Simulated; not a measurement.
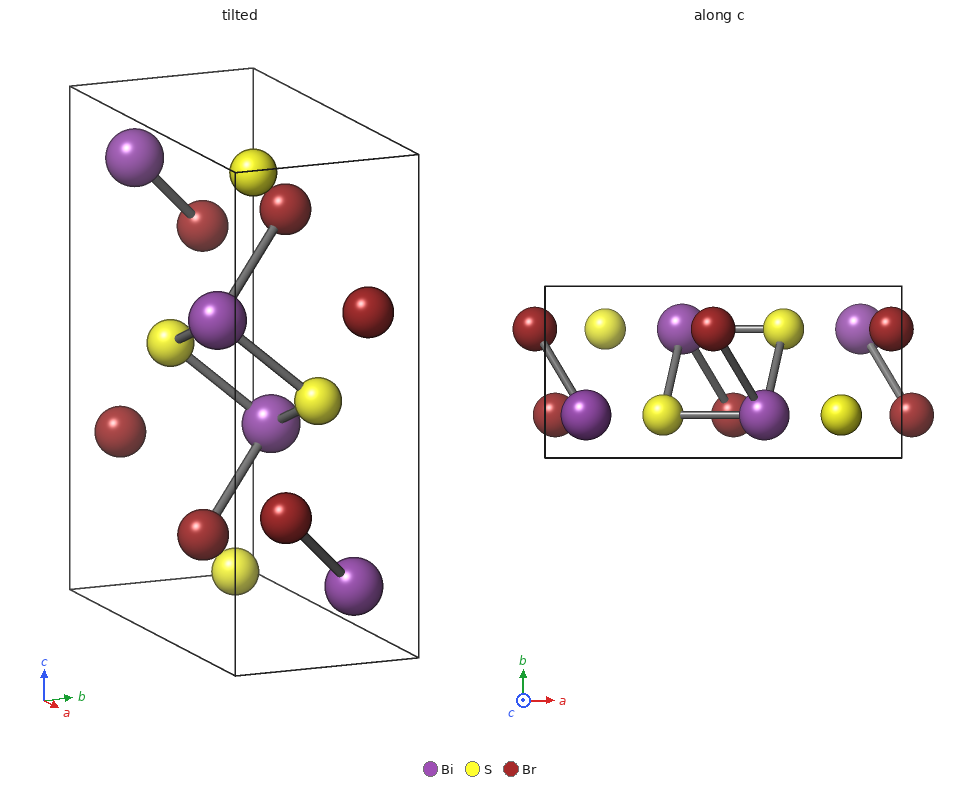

Ball-and-stick drawing of the structure, looking slightly off an axis and along the c axis. The frame is the conventional unit cell; atoms at its boundary are shown with their periodic copies.

**Formula?**

BiSBr. The cell holds 4 Bi, 4 S, 4 Br, counting shared atoms by their share.

**To which lattice type does it belong?**

Primitive orthorhombic.

**Determine the space group.**

Pnma (No. 62), with Bi on 4c, S on 4c and Br on 4c.

**In how many dimensions do the bonds extend?**

The bonds build BiSBr chains along [010].

Origin of the cell: a structure as deposited in the Crystallography Open Database. The geometry comes from a coarse first relaxation with DFT PBE, scalar-relativistic, plane waves, PAW.

Time and hardware: the PBE cell relaxation behind this (12 atoms in its input) took 1.9 min of wall time on one thread of Arm Neoverse V2, with a peak memory of 0.66 GiB. The host was shared, so the time is rough. The program was a development build.
